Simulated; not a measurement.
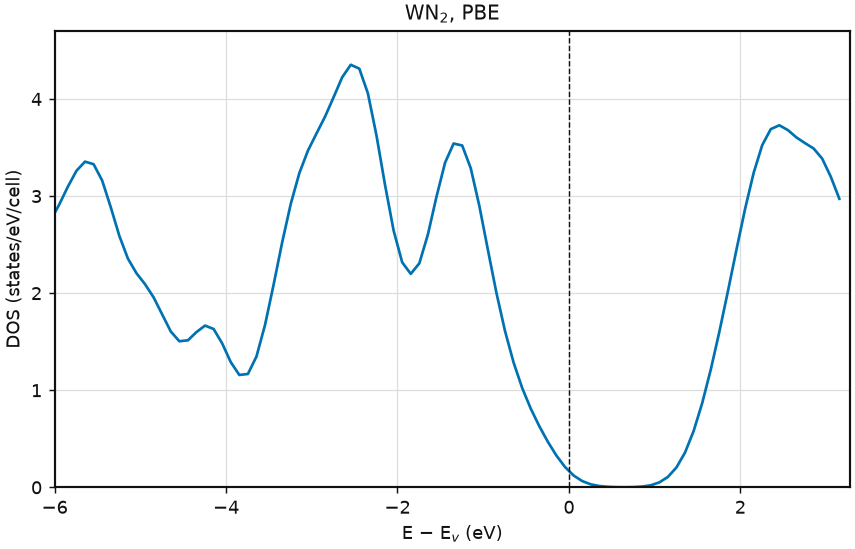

Density of states. Energies are counted from the top of the valence band. The DOS curve is built from the levels of the k mesh with Gaussians 0.55 eV wide, which also blur the band edges; ripples of that width can come from the mesh.

Calculation on WN2, space group P6_3/mmc, 6 atoms in the cell, relaxed with r2SCAN; a = 2.916 Å, c = 7.747 Å (hexagonal axes).

PBE, built-in PAW set, no spin polarisation, no spin-orbit coupling, 12×12×4 k mesh, 420 eV cutoff.

### Metal or insulator, going by the density of states?

There is a gap; over the k points computed it is 1.28 eV (indirect; the smallest direct gap on the k mesh is 1.73 eV).

### Where is the tallest peak of the filled states in the window?

Within the window shown, the tallest peak of the filled states lies 2.5 eV under the valence-band top, at about 4.4 states per eV and cell.

Spin-orbit coupling is left out, which matters for W. LDA, GGA and most meta-GGA functionals understate gaps. The cell is at 6 GPa in this functional. The cell comes from a database of computed structures, and whether it is the stable form of this composition wasn't checked.

Cost: the PBE band structure behind this (6 atoms in its input) needed 3.9 s of wall time on 4 threads of Arm Neoverse V1. Command: `dft run input.yaml --threads 4 --pin off --max-ram 5529MiB --backend cpu --events-out ev --progress --plain --runs-dir out`. The host was shared, so the time is rough. The program was a development build.
